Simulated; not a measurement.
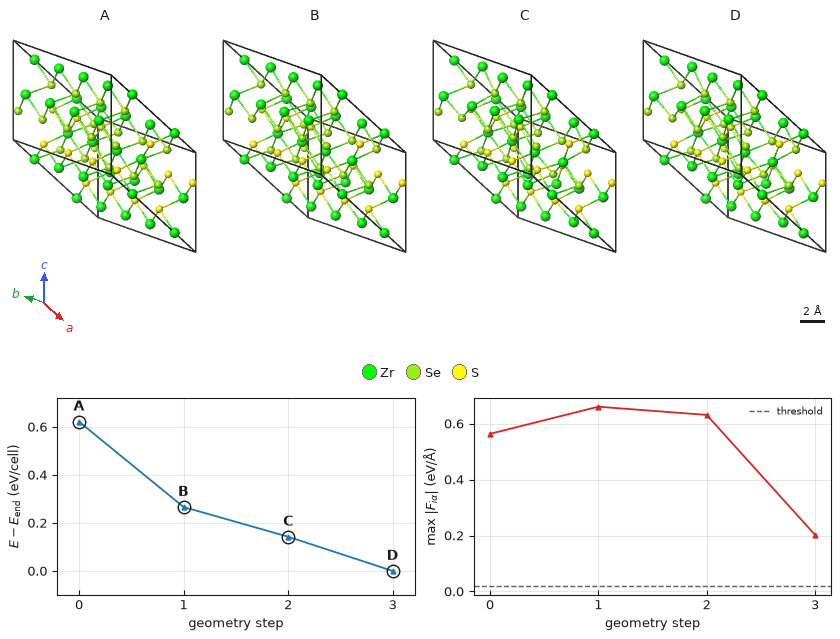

Frames of a relaxation of a defect cell of composition Zr8Se8S7, marked on the history of the run. A ball-and-stick model of the conventional cell (2 times the calculation's cell) (origin shifted), seen from a free direction. Lengths and directions refer to the drawn axes.

Case: S vacancy, atoms relaxed.

Method: DFT PBE+D3(BJ), scalar-relativistic, plane waves, PAW.

Input file:
```yaml
crystal:
  lattice:
    - [0.0, 6.3837277228, -5.8875989538]
    - [0.0, -6.3837277228, -5.8875989538]
    - [-7.3712938384, 0.0, 5.8875989538]
  atoms:
    - { symbol: Zr, position: [0.0765372296, 0.409870563, 0.5] }
    - { symbol: Zr, position: [0.3265372296, 0.659870563, 0.0] }
    - { symbol: Zr, position: [0.7015372296, 0.534870563, 0.25] }
    - { symbol: Zr, position: [0.2015372296, 0.034870563, 0.25] }
    - { symbol: Zr, position: [0.5765372296, 0.909870563, 0.5] }
    - { symbol: Zr, position: [0.4515372296, 0.284870563, 0.75] }
    - { symbol: Zr, position: [0.9515372296, 0.784870563, 0.75] }
    - { symbol: Zr, position: [0.8265372296, 0.159870563, 0.0] }
    - { symbol: Se, position: [0.9247488306, 0.0914154973, 0.75] }
    - { symbol: Se, position: [0.1747488306, 0.3414154973, 0.25] }
    - { symbol: Se, position: [0.5497488306, 0.2164154973, 0.5] }
    - { symbol: Se, position: [0.0497488306, 0.7164154973, 0.5] }
    - { symbol: Se, position: [0.4247488306, 0.5914154973, 0.75] }
    - { symbol: Se, position: [0.2997488306, 0.9664154973, 0.0] }
    - { symbol: Se, position: [0.7997488306, 0.4664154973, 0.0] }
    - { symbol: Se, position: [0.6747488306, 0.8414154973, 0.25] }
    - { symbol: S, position: [0.2487139348, 0.7487139348, 0.25] }
    - { symbol: S, position: [0.6237139348, 0.6237139348, 0.5] }
    - { symbol: S, position: [0.1237139348, 0.1237139348, 0.5] }
    - { symbol: S, position: [0.4987139348, 0.9987139348, 0.75] }
    - { symbol: S, position: [0.3737139348, 0.3737139348, 0.0] }
    - { symbol: S, position: [0.8737139348, 0.8737139348, 0.0] }
    - { symbol: S, position: [0.7487139348, 0.2487139348, 0.25] }
basis:
  ecutwfc: 420
kpoints:
  mp_grid: { grid: [4, 4, 4] }
hamiltonian:
  xc: pbe
  dispersion: d3bj
scf:
  occupations: { method: gaussian, width: 0.05 }
output:
  forces: true
  stress: true
  eigenvalues: true
  write_density: true
  write_potential: true
  elf: true
  volumetric_format: npy
relax:
  adjacent_minimum: "off"
  f_tol: 0.02
  max_steps: 50
```

Launched with:
```bash
dft run input.yaml --threads 4 --pin off --max-ram 9216MiB --backend cpu --events-out ev --progress --plain --runs-dir out
```

Question: Describe the path.

Answer: The run was cut off at its time limit before it had confirmed the relaxation, so the last structure need not be the relaxed one. After 3 geometry steps the energy has fallen by 0.622 eV per cell of the calculation. The largest force component goes from 0.56 to 0.2 eV/Å. Zr7 moves most: 0.34 Å roughly along [1 0 1]. By element the largest moves are Zr 0.34 Å, Se 0.15 Å, S 0.12 Å. The lattice vectors keep their values. Among the contacts that change: Zr5–Zr7 3.686 → 3.478 Å, Zr1–Se10 2.691 → 2.484 Å, Zr1–Zr8 3.686 → 3.500 Å, Zr7–Se9 2.691 → 2.511 Å. Among the angles between lasting bonds that change: Zr1–Se12–Zr7 86.4° → 102.9°, Se13–Zr2–S17 175.7° → 166.2°, Se9–Zr7–S18 90.4° → 99.5°. From step 0 to 1: Zr7 moves most (0.20 Å), energy −0.355 eV per cell of the calculation. From step 1 to 2: Zr atoms move most (0.19 Å), energy −0.124 eV per cell of the calculation. From step 2 to 3: Se13 moves most (0.07 Å), energy −0.143 eV per cell of the calculation.

Run time: the PBE+D3(BJ) relaxation behind this (23 atoms in its input) was stopped at its time limit after 7.3 min of wall time on 4 threads of Arm Neoverse V1, with a peak memory of 2.9 GiB. The host was shared with other jobs. The program was a development build.
